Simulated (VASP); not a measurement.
System: wurtzite MgO, space group P6_3mc, 4 atoms in the cell.

```cif
data_structure
_symmetry_space_group_name_H-M 'P6_3mc'
_symmetry_Int_Tables_number 186
_cell_length_a 3.2993
_cell_length_b 3.2993
_cell_length_c 5.0123
_cell_angle_alpha 90.000
_cell_angle_beta 90.000
_cell_angle_gamma 120.000
_cell_volume 47.25
loop_
_atom_site_label
_atom_site_type_symbol
_atom_site_symmetry_multiplicity
_atom_site_Wyckoff_symbol
_atom_site_fract_x
_atom_site_fract_y
_atom_site_fract_z
_atom_site_occupancy
Mg1 Mg 2 b 0.33333 0.66667 0.00359 1
O1 O 2 b 0.33333 0.66667 0.40101 1
```

Method: TB-mBJ, VASP PAW PBE potentials, release 64 (Mg, O), no spin polarisation, no spin-orbit coupling, 9×9×6 k mesh, 520 eV cutoff (VASP).

What will the density of states look like?

There is a gap; over the k points computed it is 5.71 eV (direct to within 0.02 eV). Within the window shown, the tallest peak of the filled states lies 0.6 eV under the valence-band top, at about 7.3 states per eV and cell.

The PAW data sets were made with another functional. This is a model potential built to give gaps, with no total energy. The usual form of MgO is rocksalt. The cell was relaxed beforehand with PBEsol.

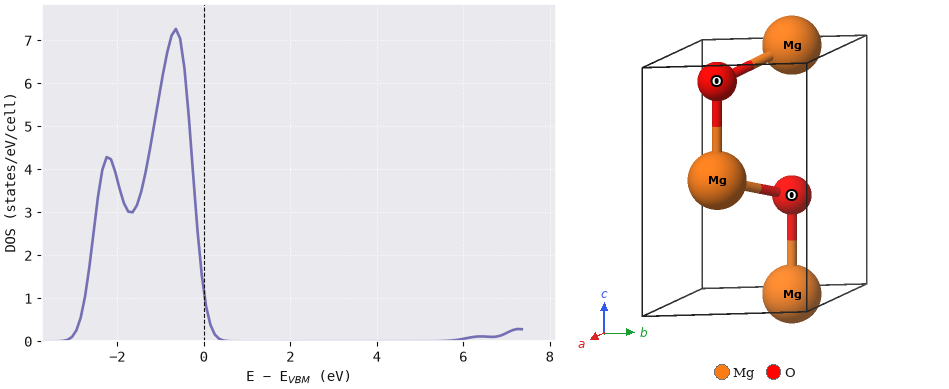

Density of states, beside the structure. Energies are counted from the top of the valence band. The DOS curve is built from the levels of the k mesh with Gaussians 0.55 eV wide, which also blur the band edges; ripples of that width can come from the mesh.

Cost: the TB-mBJ band structure behind this (4 atoms in its input) needed 7.2 min of wall time on one MPI rank of Intel Xeon Platinum 8375C (Ice Lake). Command: `mpirun -np 1 vasp_std > vasp.out`. The host was shared with other jobs, which can slow a run.
